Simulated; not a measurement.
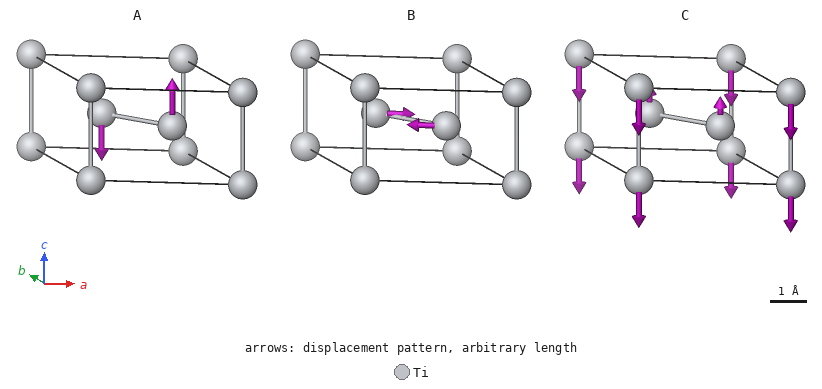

Modes of crystalline Ti relaxed at 18 GPa, space group P6/mmm (No. 191), at the zone centre (one member of each degenerate set). The purple arrows give the relative displacements of the atoms. Style: ball-and-stick. Shown: the cell of the calculation, slightly off an axis.

All numbers below come from DFT PBEsol, scalar-relativistic, plane waves, PAW.

The frequencies depend somewhat on the k-mesh and the smearing.

Which are infrared-active and which Raman-active?

A is B₁g, silent by symmetry (neither infrared- nor Raman-active) (135 cm⁻¹). B is E₂g, Raman-active by symmetry (228 cm⁻¹). C is A₂u, infrared-active by symmetry (247 cm⁻¹). The crystal has a centre of inversion, so no mode is both. In a metal the free carriers screen the infrared response.

Time and hardware: the PBEsol phonon run behind this took 2.1 min (wall time) on one thread of Intel Xeon Platinum 8488C (Sapphire Rapids), with a peak memory of 1.5 GiB. The host was shared with other jobs. The program was a development build.
